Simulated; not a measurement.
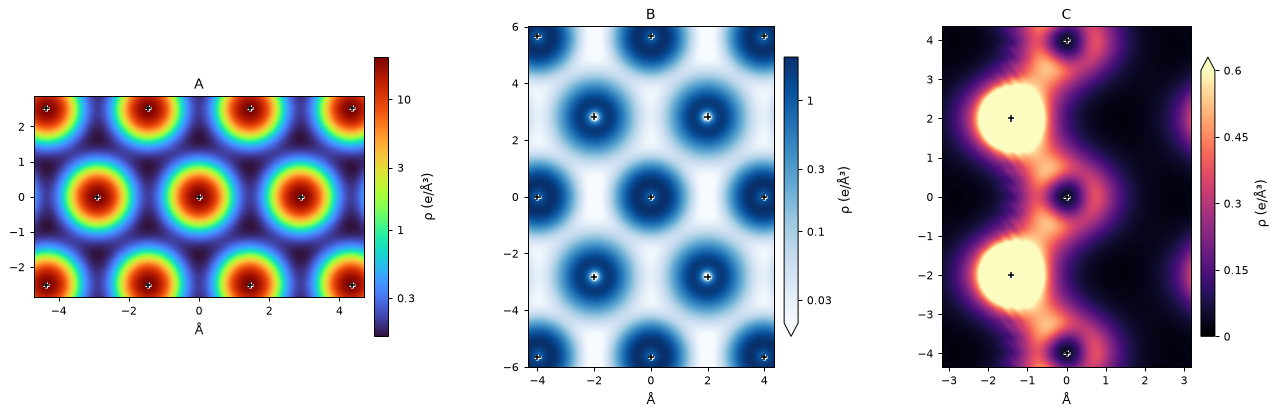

The valence electron density of 3 systems, each on a plane through atoms (crosses mark nuclei in the plane).

Theory: DFT PBE, scalar-relativistic, plane waves, PAW.

System 1: Ag, the (001) plane of the conventional cell. Space group P6₃/mmc; changed on purpose from its base cell (volume × 0.97, shape and atoms relaxed); computed pressure about 3 GPa in this cell.

```
Ag
1.0
     2.90715    0.00000    0.00000
    -1.45358    2.51767    0.00000
     0.00000    0.00000    9.46690
Ag
4
Direct
  0.33333 0.66667 0.25000
  0.66667 0.33333 0.75000
  0.00000 0.00000 0.00000
  0.00000 0.00000 0.50000
```

System 2: SiGe, the (011) plane of the conventional cell. Space group F-43m; a structure from a database of computed crystals, not necessarily the ambient phase; changed on purpose from its base cell (volume × 1.03); computed pressure about −2 GPa in this cell.

```
CELL_PARAMETERS angstrom
5.65367 0.00000 0.00000
0.00000 0.00000 -5.65367
0.00000 5.65367 0.00000
ATOMIC_POSITIONS crystal
Si 0.50000 0.50000 0.00000
Si 0.00000 0.50000 0.50000
Si 0.00000 0.00000 0.00000
Si 0.50000 0.00000 0.50000
Ge 0.75000 0.75000 0.25000
Ge 0.25000 0.75000 0.75000
Ge 0.25000 0.25000 0.25000
Ge 0.75000 0.25000 0.75000
```

System 3: RbCl, the (110) plane of the conventional cell. Space group Pm-3m; a cell that goes back to a database of computed crystals (as listed there, or changed since), not necessarily the ambient phase.

```xyz
2
Lattice="3.9985 0.0000 0.0000 0.0000 3.9985 0.0000 0.0000 0.0000 3.9985" Properties=species:S:1:pos:R:3 pbc="T T T"
Rb    0.0000    0.0000    0.0000
Cl    1.9992    1.9992    1.9992
```

### Match each panel to its system.

Panel A is system 1, Ag: the plane holds Ag. Ag–Ag (2.91 Å): the density is about 0.21 e/Å³ at the midpoint. Panel B is system 3, RbCl: the plane holds Rb and Cl. Rb–Cl (3.46 Å): the density is about 0.06 e/Å³ at the midpoint. Panel C is system 2, SiGe: the plane holds Si and Ge. Si–Ge (2.45 Å): ρ is about 0.51 e/Å³ halfway.

Wall times: PBE single point (2 atoms), 2.5 s; PBE cell relaxation (2 atoms), 5.1 s; PBE fixed-volume relaxation (4 atoms), 36 s. They ran on one thread of Arm Neoverse V1. Launch command: `dft run input.yaml --threads 1 --pin off --max-ram 2560MiB --backend cpu --events-out ev --progress --plain --runs-dir out`. Each time covers all that its run computed. The hosts were shared with other jobs. The program was a development build.
